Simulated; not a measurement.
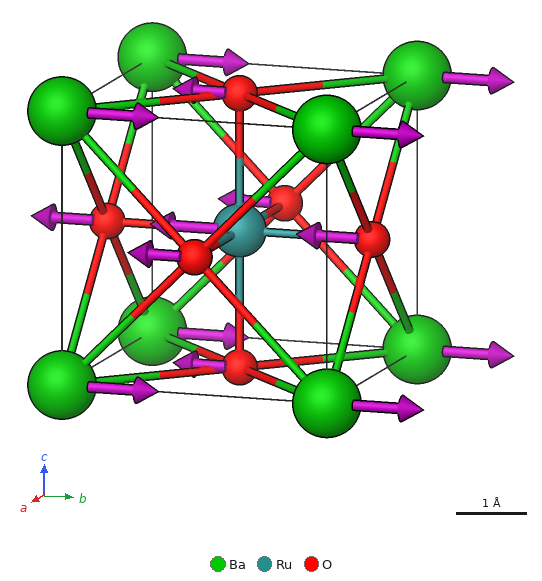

One vibrational mode of crystalline BaRuO3 at the zone centre. Displacements are drawn as purple arrows; their common scale and sign are arbitrary. Style: ball-and-stick. Shown: the cell of the calculation, slightly off an axis.

The calculation used an electronic-structure code, DFT PBE, scalar-relativistic, plane waves, PAW. Set-up: plane-wave cutoff 420 eV; k-point mesh 10 × 10 × 10; occupations gaussian; smearing width 0.2 eV; collinear spin.

The frequencies depend somewhat on the k-mesh and the smearing.

Question: Give the symmetry, activity and frequency of this mode.

Answer: This is the T₁u mode (triply degenerate; one member of the set is drawn) at 16.3 meV, the lowest optical level, infrared-active by symmetry. All motion is along b; the kinetic energy is shared as Ba 52 %, Ru 37 %, O 11 %. In this calculation the crystal has no gap, so free carriers would screen its infrared response.

Time and hardware: the PBE phonon run behind this took 26 min on one thread of Intel Xeon 6975P-C (Granite Rapids), with a peak memory of 1.9 GiB. The host was shared with other jobs. The program was a development build.
